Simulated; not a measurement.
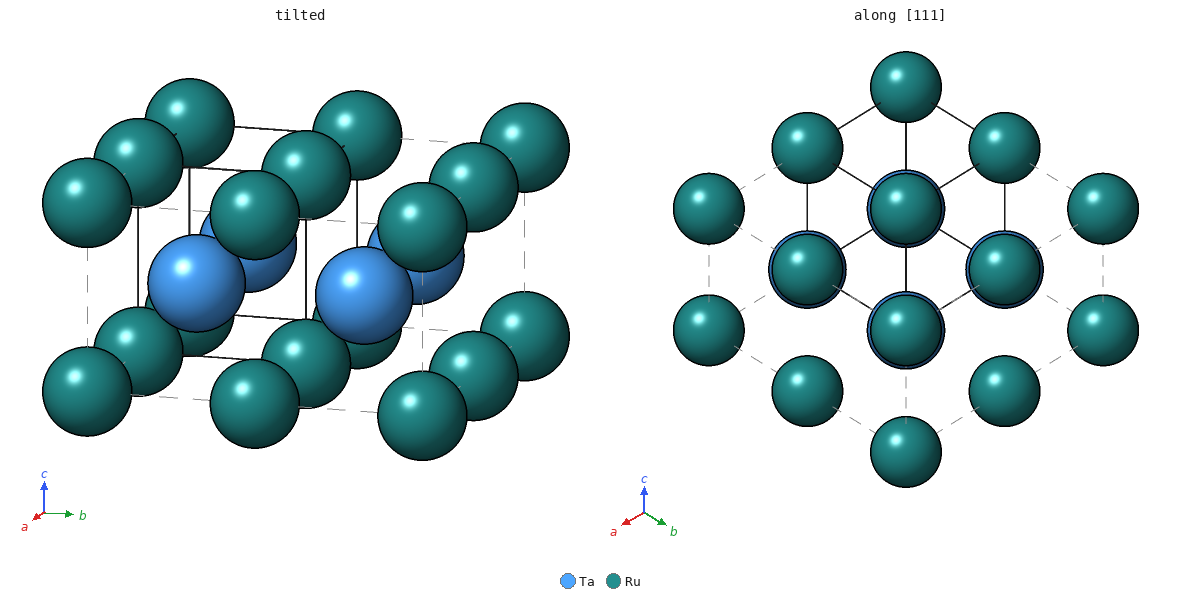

We look at a spheres-only model of the crystal slightly off an axis and along [111]. Shown are 2×2×1 repeats of the conventional unit cell, one of them outlined in solid lines.

- Chemical formula TaRu.
- Space group: P4/mmm (No. 123). Lattice: primitive tetragonal.
- The cell has 2 atoms, namely 1 Ta, 1 Ru.
- Ta is surrounded by eight Ru and four Ta. Ru is coordinated by eight Ta and four Ru. Not all metal-metal contacts are counted.

The model was built from a structure listed in the Materials Project. The geometry comes from a coarse first relaxation with DFT r2SCAN, scalar-relativistic, plane waves, PAW.

Cost: a run of the r2SCAN cell relaxation behind this (2 atoms in its input) took 21 s of wall time on one thread of Arm Neoverse V2, with a peak memory of 0.38 GiB. The host was shared, so the time is rough. The program was a development build.
